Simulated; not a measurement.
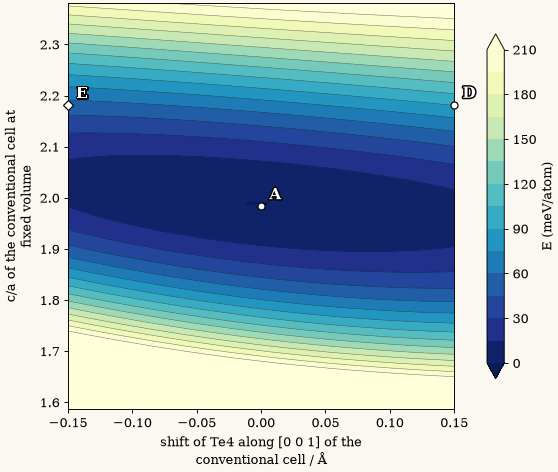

GeSb₂Te₄ (I-4m2, No. 119; 7 atoms in the cell). The energy is mapped over a free internal coordinate and the cell. First axis: shift of Te4 along [0 0 1] of the conventional cell, Cartesian (0 0 1), its symmetry partners moved as symmetry demands (measured in the relaxed cell). Second axis: c/a of the conventional cell at fixed volume. Nothing is relaxed (all other coordinates fixed). The grid has 5 × 5 points. Points are written as (first, second). All energies are given in meV/atom relative to the lowest grid point. All numbers below come from DFT PBE, scalar-relativistic, plane waves, PAW. Settings: cutoff 420 eV, k-mesh 10×10×10, gaussian smearing 0.15 eV, no spin polarisation.

The picture shows filled contours, one colour for all values above the top of the scale, lettered points. Between grid points the surface is interpolated.

Rank the lettered points by energy, lowest first.

A (0 meV/atom), E (55 meV/atom), D (91 meV/atom).

PAW datasets: the set soft_1.

The run behind this (7 atoms in its input) took 29 min on 4 threads of Arm Neoverse N1. Command: `dft run input.yaml --threads 4 --pin off --max-ram 8192MiB --backend cpu --events-out ev --progress --plain --runs-dir out`. The host was shared, so the time is rough. The program was a development build.
